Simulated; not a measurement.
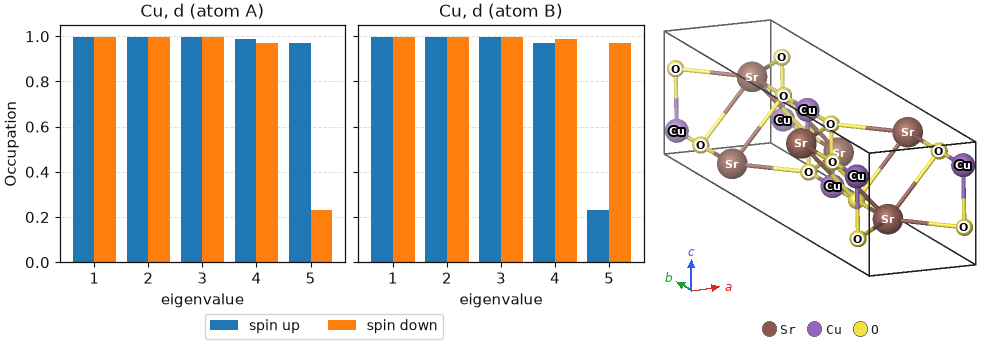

Eigenvalues of the local occupation matrix of the d shell, one panel for each unlike atom (Löwdin-orthogonalised atomic projectors). The structure is drawn too.

System: SrCuO2, space group Cmcm (No. 63), 8 atoms in the cell.

```cif
data_structure
_symmetry_space_group_name_H-M 'P 1'
_symmetry_Int_Tables_number 1
_cell_length_a 3.5607
_cell_length_b 8.3453
_cell_length_c 3.9163
_cell_angle_alpha 90.000
_cell_angle_beta 90.000
_cell_angle_gamma 77.682
_cell_volume 113.70
loop_
_atom_site_label
_atom_site_type_symbol
_atom_site_fract_x
_atom_site_fract_y
_atom_site_fract_z
_atom_site_occupancy
Sr1 Sr 0.33140 0.33720 0.75000 1
Sr2 Sr 0.66860 0.66280 0.25000 1
Cu1 Cu 0.06100 0.87800 0.75000 1
Cu2 Cu 0.93900 0.12200 0.25000 1
O1 O 0.94500 0.11000 0.75000 1
O2 O 0.05500 0.89000 0.25000 1
O3 O 0.17800 0.64400 0.75000 1
O4 O 0.82200 0.35600 0.25000 1
```

Level of theory: DFT with r2SCAN, PAW plane waves, Ueff = 5.25 eV on Cu d, spin-polarised, 5×3×5 k mesh, 500 eV cutoff.

What configuration do these occupations show?

Answer. Counting eigenvalues over 0.6 as filled, Cu (atom A) has 9 filled d states (d⁹), 5 up and 4 down; the eigenvalues sum to 9.1; Cu (atom B) has 9 filled d states (d⁹), 4 up and 5 down; the eigenvalues sum to 9.1. The small eigenvalues come from mixing with neighbours' orbitals.

Time and hardware: the run behind this (8 atoms in its input) took 3.3 min of wall time on one thread (processor not recorded). The program was a development build.
